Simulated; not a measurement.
**SrPd: densities and their changes**

Space group Cmcm. The cell comes from a database of computed structures, not from a measurement.

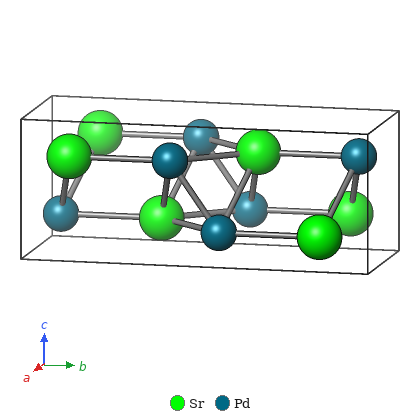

The conventional cell.

```
Sr Pd
1.0
     4.25233    0.00000    0.00000
     0.00000   11.33937    0.00000
     0.00000    0.00000    4.52184
Sr Pd
4 4
Direct
  0.00000 0.13931 0.75000
  0.50000 0.63931 0.75000
  0.00000 0.86069 0.25000
  0.50000 0.36069 0.25000
  0.00000 0.42941 0.75000
  0.50000 0.92941 0.75000
  0.00000 0.57059 0.25000
  0.50000 0.07059 0.25000
```

These are results of DFT PBE, scalar-relativistic, plane waves, PAW, not measurements.

Core electrons are frozen (PAW), so the maps are meaningful between the atoms, not at the nuclei.

Part 1: Bonding charge

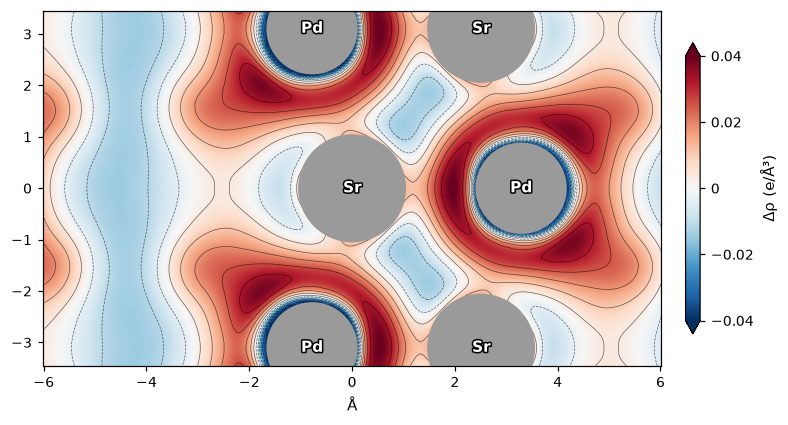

Deformation density (self-consistent density less superposed neutral spherical atoms): a map on the (101) plane of the conventional cell, with grey discs over the atomic cores. Cores are masked to 1.0 Å (Sr) and 0.9 Å (Pd).

**Describe the bonding charge.**

Pd–Pd (2.77 Å): Δρ is +0.05 e/Å³ at the midpoint (this contact isn't in the plane drawn).
Pd–Sr (3.19 Å): Δρ is +0.017 e/Å³ at the midpoint.
Over the whole cell, outside the masked cores, the largest gain, 0.05 e/Å³, lies 1.4 Å from a palladium nucleus, and the largest loss lies at the edge of the masked core of Pd.
The rearranged charge, half the integral of |Δρ|, is about 0.26 e an atom.
Bader charges: Sr +1.23 and Pd −1.23 e. Among metals such charges hang on how the charge between the atoms is shared out.

Part 2: States by energy

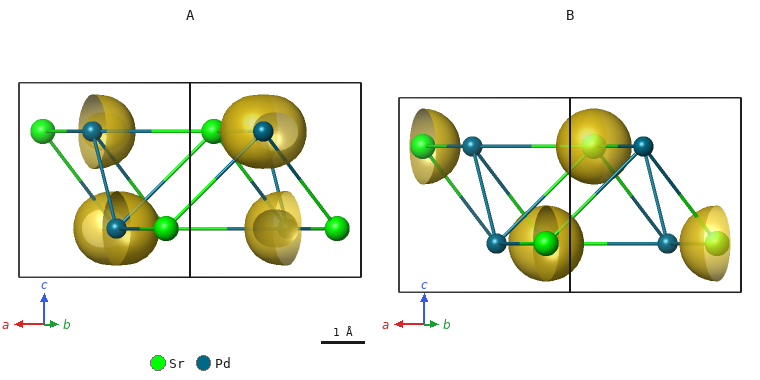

SrPd: densities of the states in two energy windows, as isosurfaces (each at a level of its own) in the conventional cell.

**The windows, about the Fermi level, are −17.39 to −16.98 eV and −3.0 to −1.5 eV. Which panel shows which?**

Panel A: −3.0 to −1.5 eV, the middle third of the occupied valence band, mainly Pd 4d (95 %).
Panel B: −17.39 to −16.98 eV, a separate group of bands (semicore or deep states), mainly Sr 4p (over 95 %).
The characters are Löwdin shares on a minimal set of atomic orbitals.

Part 3: Change of volume

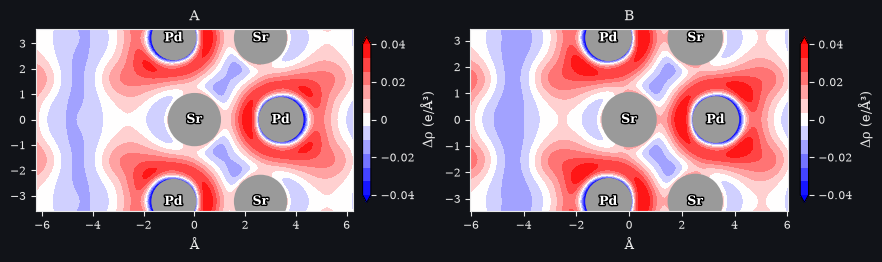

SrPd: deformation density on the (101) plane of the conventional cell at two volumes, with the same fractional coordinates and one colour scale. Grey discs cover the cores.

**Which panel is the larger cell, by how much, and what changes?**

A is the larger cell: A has 112 % of the volume of B. From B to A, Pd–Sr goes from 3.19 to 3.31 Å, and Δρ at its midpoint from +0.017 to +0.014 e/Å³. The pressure is 0.9 GPa in B and −3.4 GPa in A. The rearranged charge is 0.26 e an atom in B and 0.26 e in A.

Part 4: Taking out a sublattice

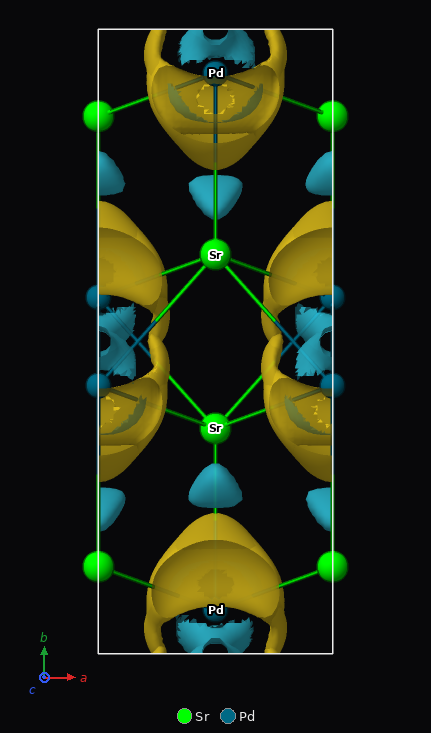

Density of the crystal less the densities of its Sr sublattice and of the rest (Pd), each computed alone with the atoms in place (the rest without spin, the Sr sublattice without): yellow surfaces at +0.02 and cyan ones at −0.02 e/Å³, in the conventional cell seen along the c axis (the regions close to the nuclei are left out). Cores are masked to 1.0 Å (Sr) and 0.9 Å (Pd).

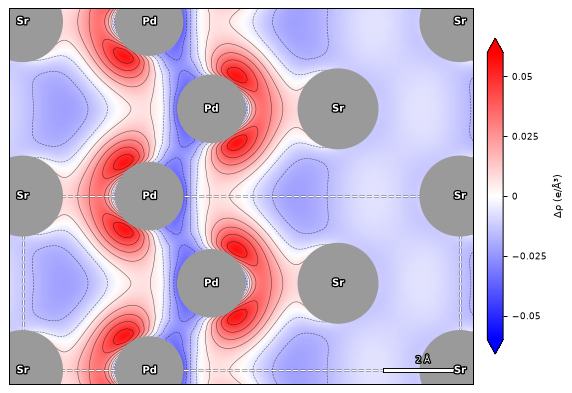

Second picture: a map on the (100) plane of the conventional cell, with grey discs over the atomic cores.

**Which way does charge flow, and where does it go?**

Over the whole cell, outside the masked cores, the largest gain, 0.06 e/Å³, lies 1.1 Å from a palladium nucleus, and the largest loss lies at the edge of the masked core of Pd.
About 0.4 e is rearranged for each Sr atom.
By Bader's partition Sr carries +1.23 e, so it gives electrons to the rest. Among metals such charges hang on how the charge between the atoms is shared out.

**What is E(crystal) − E(Sr sublattice) − E(rest) for each Sr atom?**

E(crystal) − E(Sr sublattice) − E(rest) is −3.8 eV for each Sr atom (negative: bound). The references are the frozen sublattices, not the elements, so this isn't a formation energy. A moment in a sublattice run without spin would make it less negative.

Part 5: Moving an atom

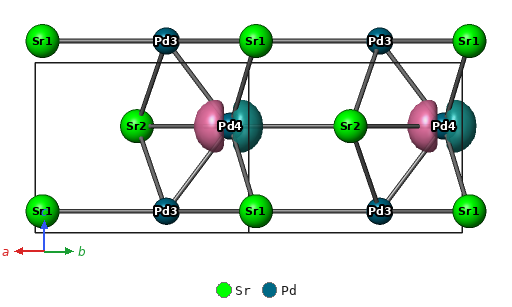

SrPd: one atom of the 4-atom cell (and its periodic copies) was moved a little. Density after less density before, teal at +0.6 and pink at −0.6 e/Å³, seen along [110]; cell a = 6.06 Å, b = 6.06 Å, c = 4.52 Å, α = 90.00°, β = 90.00°, γ = 138.89°. The lobes lie largely inside the PAW sphere, where the density is a smoothed one.

**Find the displaced atom and its direction.**

Pd4 moved towards the teal lobe, to the right in the picture. In the run the shift was 0.10 Å along [−1 1 0] in the axes of the cell drawn.

**How much does the computed force on the atom change?**

The force on it changes by 0.29 eV/Å along the move, against it: a stiffness of about 2.9 eV/Å² for this sublattice shift.

Part 6: Putting it together

The two pressures give a mean stiffness −ΔP/Δln V of about 38 GPa over this range, with the atoms held at their fractional positions.

Time and hardware: 6 timed runs behind this (inputs of 2 to 4 atoms) needed 19 to 65 s of wall time each (median 41 s), on one thread of Arm Neoverse V1. Launch command: `dft run input.yaml --threads 1 --pin off --max-ram 2560MiB --backend cpu --events-out ev --progress --plain --runs-dir out`. The hosts were shared with other jobs. The program was a development build.
